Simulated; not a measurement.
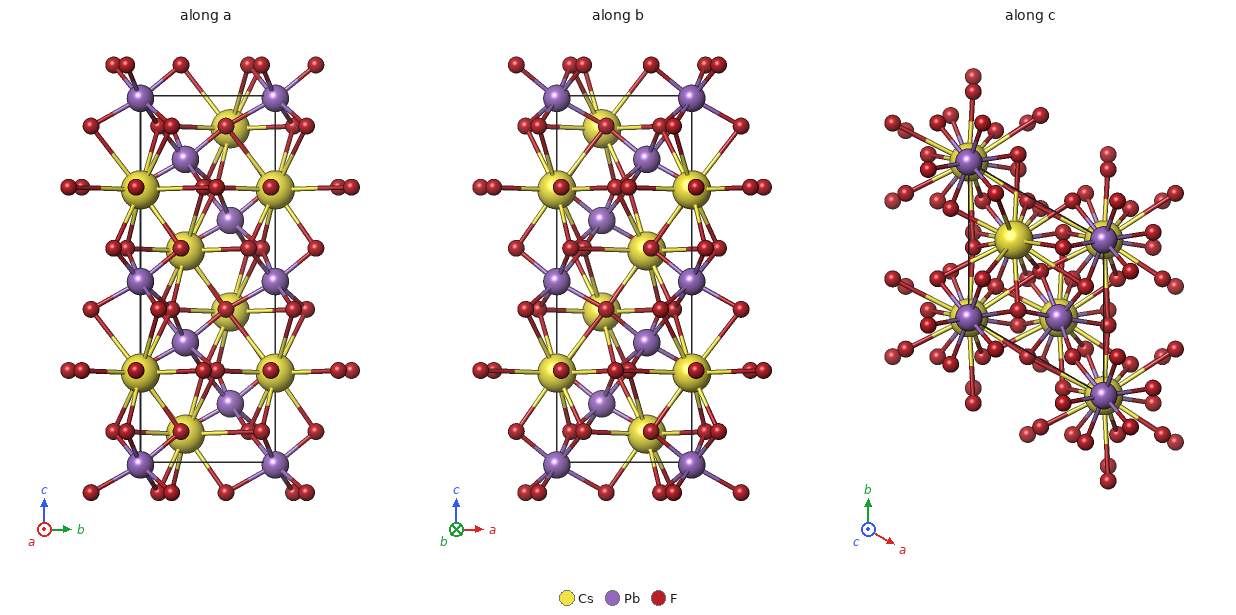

Structure drawing (ball-and-stick), viewed along the a axis, along the b axis and along the c axis. The lines enclose the conventional unit cell; boundary atoms appear with their images. Some atoms of the next cells are drawn as well.

The composition is CsPbF3.

**Describe the coordination of Pb.**

Six F in a distorted octahedral arrangement.

**To which atoms is each Cs bonded?**

Each Cs has twelve F.

**How far does the bonding extend?**

The bonds build a three-dimensional framework.

Shown is a structure as deposited in the Crystallography Open Database, scaled to 97.9 % of the listed volume, as it stood before any relaxation. It was run through an electronic-structure code as a DFT input.

Run time: the run behind this (10 atoms in its input) needed 5.5 min on one thread (processor not recorded). The program was a development build.
